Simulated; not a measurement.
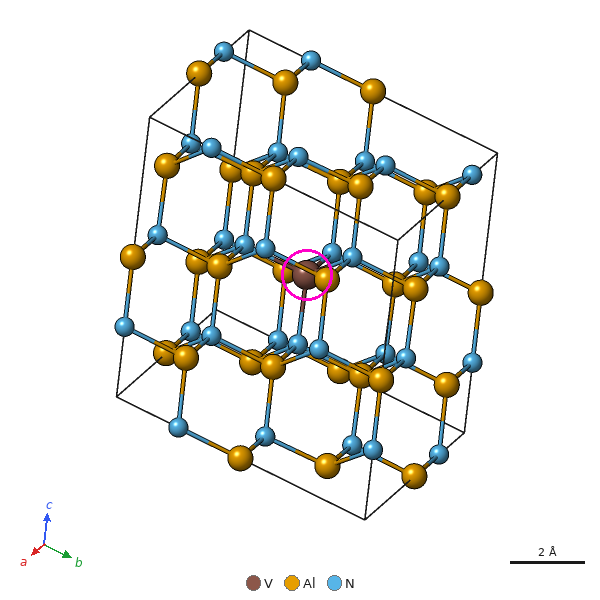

The crystal in a ball-and-stick representation, seen slightly off an axis. The outline marks the supercell. The host is AlN, in a cell of 32 sites, and the cell carries a charge of +1. A ring marks the defect's site.

Question: What imperfection does the supercell contain?

Answer: Vanadium on an aluminium site (a substitutional impurity). It is bonded to four N in a tetrahedral arrangement at about 1.9 Å.

Calculation details: unnamed code, DFT PBE, scalar-relativistic, plane waves, PAW; plane waves to 420 eV, k-points on a 2×2×2 grid, Gaussian smearing of 0.01 eV, collinear spins.

Question: Does the defect leave unpaired spin?

Answer: Yes, 1.0 μB in the cell.

The atoms were relaxed in the host's cell with DFT PBE, scalar-relativistic, plane waves, PAW.

Timing: the PBE relaxation behind this (32 atoms in its input) needed 31 s of wall time on 4 threads of Arm Neoverse V1, with a peak memory of 1.1 GiB. The machine was shared, so the time is rough. The program was a development build.
